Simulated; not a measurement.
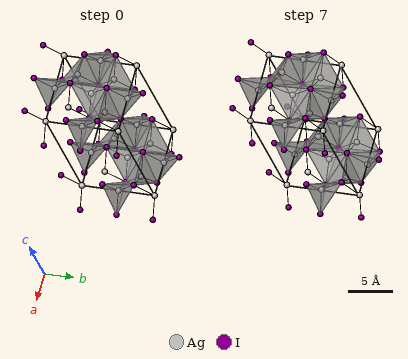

The structure of a defect cell of composition Ag₈I₇ (cell charge +1) (started half-way along a vacancy jump, in the symmetry of that start) before (left) and after (right) a relaxation, at one scale.

The picture is a polyhedral view of the cell of the calculation, seen from a free direction.

Method: DFT PBE+D3(BJ), scalar-relativistic, plane waves, PAW.

Input
```yaml
crystal:
  lattice:
    - [0.0, 8.7852722096, 0.0]
    - [-8.7852722096, 0.0, 0.0]
    - [4.3926361048, -4.3926361048, 6.2376515721]
  atoms:
    - { symbol: Ag, position: [0.0, 0.5, 0.0] }
    - { symbol: Ag, position: [0.5, 0.5, 0.0] }
    - { symbol: Ag, position: [0.0, 0.0, 0.0] }
    - { symbol: Ag, position: [0.5, 0.0, 0.0] }
    - { symbol: Ag, position: [0.25, 0.25, 0.0] }
    - { symbol: Ag, position: [0.75, 0.25, 0.0] }
    - { symbol: Ag, position: [0.25, 0.75, 0.0] }
    - { symbol: Ag, position: [0.75, 0.75, 0.0] }
    - { symbol: I, position: [0.0999102419, 0.8499102419, 0.6998204838] }
    - { symbol: I, position: [0.5999102419, 0.3499102419, 0.6998204838] }
    - { symbol: I, position: [0.0999102419, 0.3499102419, 0.6998204838] }
    - { symbol: I, position: [0.375, 0.625, 0.5] }
    - { symbol: I, position: [0.6500897581, 0.4000897581, 0.3001795162] }
    - { symbol: I, position: [0.1500897581, 0.9000897581, 0.3001795162] }
    - { symbol: I, position: [0.6500897581, 0.9000897581, 0.3001795162] }
total_charge: 1
basis:
  ecutwfc: 420
kpoints:
  mp_grid: { grid: [4, 4, 4] }
hamiltonian:
  xc: pbe
  dispersion: d3bj
scf:
  occupations: { method: gaussian, width: 0.05 }
output:
  forces: true
  stress: true
  eigenvalues: true
relax:
  adjacent_minimum: "off"
  f_tol: 0.02
  max_steps: 60
  escape_saddle: false
```

Command:
```bash
dft run input.yaml --threads 4 --pin off --max-ram 9216MiB --backend cpu --events-out ev --progress --plain --runs-dir out
```

### What changed between the two?

The energy falls by 0.784 eV per cell of the calculation in 6 accepted moves (7 points after the start). Largest force component: 0.49 eV/Å at the start, 0.0082 eV/Å at the end. The line search rejected the trial step at point 6 of the run, counted from 0. The largest moves, 0.58 Å, are those of I9, I10, I13 and I14. I13 goes roughly along [1 −3 −1]. By element the largest moves are I 0.58 Å, Ag 0.51 Å. The lattice vectors keep their values. Some distances before and after: Ag1–I12 3.484 → 3.001 Å, Ag3–Ag6 3.106 → 2.857 Å, Ag3–I14 2.886 → 2.667 Å, Ag2–Ag6 3.106 → 2.888 Å. Among the angles between lasting bonds that change: I12–Ag5–I13 70.1° → 89.7°, Ag2–I11–Ag7 65.1° → 83.8°, I11–Ag2–I15 114.9° → 96.2°. The run took 5.1 min on 4 threads of Arm Neoverse V1 (shared host), peak memory 2.5 GiB.

Limits of the set-up: the cell is charged, on a uniform background, and energies carry no finite-size correction.
